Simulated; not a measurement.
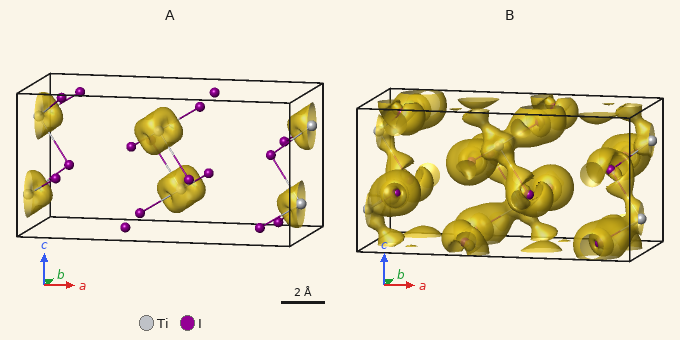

TiI4: densities of the states in two energy windows, as isosurfaces (each at a level of its own) in the conventional cell.

Space group C2/c. Spin-orbit coupling, left out here, splits and shifts the levels of such heavy elements, by tenths of an eV up to several eV.

Method: DFT PBEsol, scalar-relativistic, plane waves, PAW.

Core electrons are frozen (PAW), so the fields are smoothed inside the atomic spheres.

Question: The windows, about the valence-band maximum, are −2.9 to −1.4 eV and +0.9 to +1.5 eV. Which panel shows which?

Answer: Panel A: +0.9 to +1.5 eV, the bottom of the conduction band, mainly Ti 3d (80 %) and I 5p (20 %).
Panel B: −2.9 to −1.4 eV, the middle third of the upper valence band, mainly I 5p (80 %) and Ti 3d (15 %).
The characters are Löwdin shares on a minimal set of atomic orbitals.

Run time: 2.2 min on 2 threads of Arm Neoverse N1 (shared host), peak memory 1.4 GiB.
